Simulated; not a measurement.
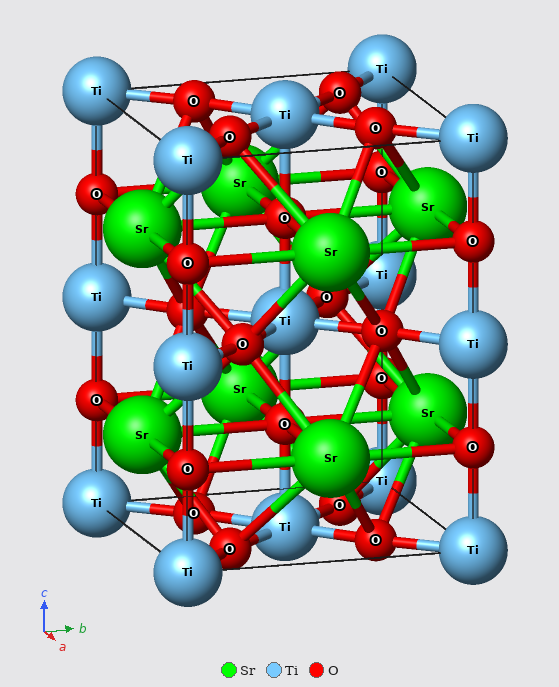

The crystal in a ball-and-stick representation, seen slightly off an axis. The conventional unit cell is drawn as a box.

SrTiO$_{3}$, space group I4/mcm (No. 140), a = 5.518 Å, b = 5.518 Å, c = 7.827 Å, α = 90.00°, β = 90.00°, γ = 90.00°. The initial geometry was a structure listed in the Materials Project. Earlier steps of the study, as a rule a relaxation of our own, may have changed the cell and positions, so they can lie some per cent off the listed ones. A calculation with the program used it as input.

This one geometry was computed with an electronic-structure code (DFT, plane waves, PAW) at five levels of theory: PBE, r2SCAN, HSE06, PBE0 and PBE with spin-orbit coupling. It was relaxed beforehand with r2SCAN.

**Which level gives the highest pressure at this volume, and what does that say about its equilibrium volume?**

Highest: PBE (4.0 GPa) and PBE with spin-orbit coupling (4.0 GPa), which points to the largest equilibrium volume. Lowest, with the smallest volume: HSE06 (-1.8 GPa) and PBE0 (-1.9 GPa). Levels within 0.5 GPa of each other can't be told apart.

**How does the band gap change with the level of theory?**

PBE with spin-orbit coupling: a gap of 1.93 eV, direct; PBE: a gap of 1.94 eV, direct; r2SCAN: a gap of 2.31 eV, direct; HSE06: a gap of 3.39 eV, direct; PBE0: a gap of 4.13 eV, direct.

**Collect the results in a table.**

| level | cutoff (eV) | k-mesh of the run's cell | gap (eV) | pressure (GPa) |
| --- | --- | --- | --- | --- |
| PBE | 420 | 6×6×6 | 1.94 | 4.0 |
| r2SCAN | 500 | 6×6×6 | 2.31 | 0.0 |
| HSE06 | 420 | 4×4×4 | 3.39 | -1.8 |
| PBE0 | 420 | 4×4×4 | 4.13 | -1.9 |
| PBE with spin-orbit coupling | 420 | 6×6×6 | 1.93 | 4.0 |

Gaps are taken on the k-mesh, the band path or extra points of each run.

Time and hardware: 5 timed runs behind this (inputs of 10 atoms) took 5 to 90 s of wall time each (median 26 s), on 4 threads of Arm Neoverse V2. For example: PBE band structure, 5 s; r2SCAN single point, 6.7 s; HSE06 single point, 88 s; PBE0 single point, 90 s. Launch command: `dft run input.yaml --threads 4 --pin off --max-ram 6451MiB --backend cpu --events-out ev --progress --plain --runs-dir out`. The times give a sense of scale, and aren't a controlled comparison. The hosts were shared, and the program was a development build.
